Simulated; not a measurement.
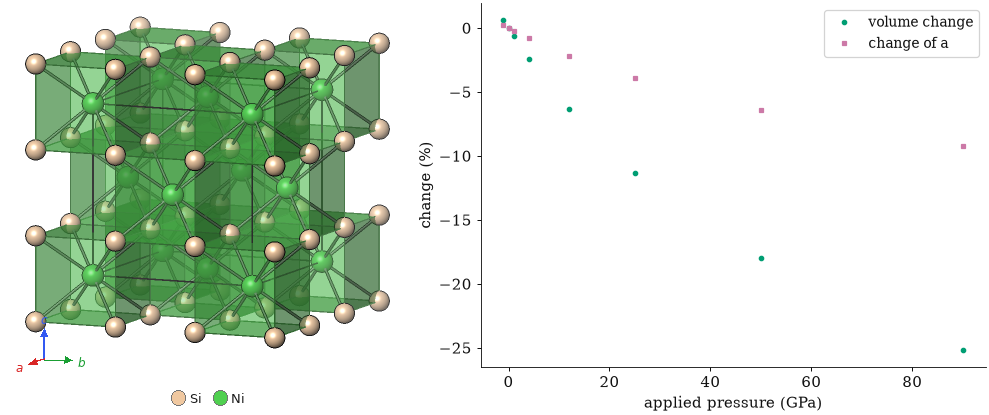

Computed with an electronic-structure code: volume, enthalpy and cell of a crystal along a series of hydrostatic pressures at zero temperature, keeping its symmetry; changes are against the given cell; the k mesh follows the cell and the gap; plane waves with PAW datasets, Γ-centred k mesh. Level: PBEsol, no spin polarisation.

wave cutoff 420 eV; occupations Gaussian; k mesh at zero pressure 14×14×14; smearing width at zero pressure 0.1 eV.

Cell as given: a = 3.812 Å, b = 3.812 Å, c = 3.812 Å, α = 60.00°, β = 60.00°, γ = 60.00°; 3 atoms.

Volume change and change of a against applied pressure for Si₂Ni, space group Fm-3m (No. 225). The conventional cell is drawn beside the plot.

The change of b equals the change of a; the change of c equals the change of a.

The volume change falls from 0.64 % at applied pressure −1 GPa to −25.20 % at 90 GPa. The change of a falls from 0.21 % at applied pressure −1 GPa to −9.22 % at 90 GPa. The solid is metallic at every point.

Caveats: far from the equilibrium volume; no spin polarisation, a magnetic state may lie lower.

Timing: 8 timed runs behind this (inputs of 3 atoms) took 9.4 to 18 s of wall time each (median 16 s), on one thread of Arm Neoverse V1. Of these: PBEsol cell relaxation, 18 s. The hosts were shared, and the program was a development build.
